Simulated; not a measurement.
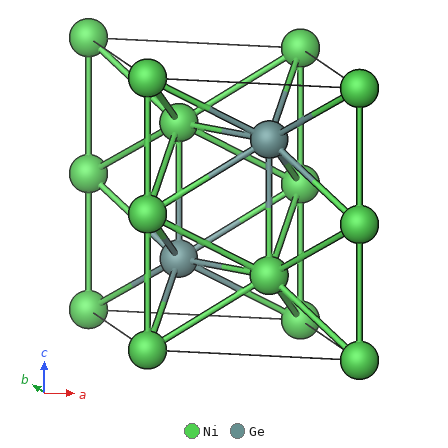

System: Ni₂Ge, space group P6_3/mmc (No. 194). The picture shows the cell.

Starting cell:
```yaml
crystal:
  lattice:
    - [3.97814, 0.00000, 0.00000]
    - [-1.98907, 3.44517, 0.00000]
    - [0.00000, 0.00000, 5.03738]
  atoms:
    - { symbol: Ni, position: [0.66667, 0.33333, 0.25000] }
    - { symbol: Ni, position: [0.33333, 0.66667, 0.75000] }
    - { symbol: Ni, position: [0.00000, 0.00000, 0.00000] }
    - { symbol: Ni, position: [0.00000, 0.00000, 0.50000] }
    - { symbol: Ge, position: [0.66667, 0.33333, 0.75000] }
    - { symbol: Ge, position: [0.33333, 0.66667, 0.25000] }
```

Calculation: one atom of a crystal moved along a line, all else fixed, by plane-wave density functional theory with PAW datasets, free energies less that of the undisturbed cell; scalar-relativistic. Level: r2SCAN, no spin polarisation.

```tsv
setting	value
wave cutoff	500 eV
k mesh	12×12×10
occupations	Gaussian
smearing width	0.15 eV
k shift	(0, 0, 0) (mesh steps)
start	relaxed
moved atom	3
direction	(0, 0, -1) (Cartesian unit vector)
```

Describe the result: the energy change against displacement. The displacement takes the values −0.10, −0.06, 0.00, 0.08 Å.

The energy rises on both sides of the starting structure, which is therefore the lowest of these points. The energy change is 0.0475 eV/cell at displacement −0.10 Å and 0.0303 eV/cell at 0.08 Å; the lowest computed point is at displacement 0.00 Å (0.0000 eV/cell).

```json
{"displacement (Å)": "-0.10", "energy change (eV/cell)": "0.0475"}
{"displacement (Å)": "-0.06", "energy change (eV/cell)": "0.0170"}
{"displacement (Å)": "0.00", "energy change (eV/cell)": "0.0000"}
{"displacement (Å)": "0.08", "energy change (eV/cell)": "0.0303"}
```

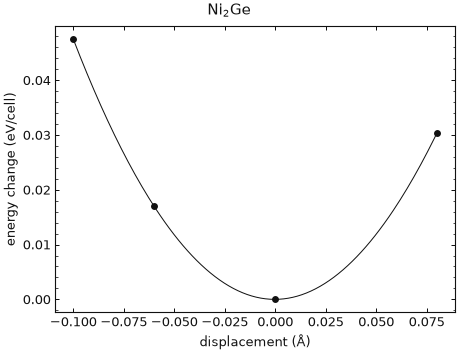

Note: no spin polarisation, a magnetic state may lie lower.

Run times: 4 of the runs behind this (r2SCAN single point; inputs of 6 atoms) took 70 s to 2.8 min of wall time each, on one thread of Intel Xeon Platinum 8259CL (Skylake/Cascade Lake). Launch command: `dft run input.yaml --threads 1 --pin off --max-ram 2560MiB --backend cpu --events-out ev --progress --plain --runs-dir out`. The hosts were shared, so the times are rough. The program was a development build.
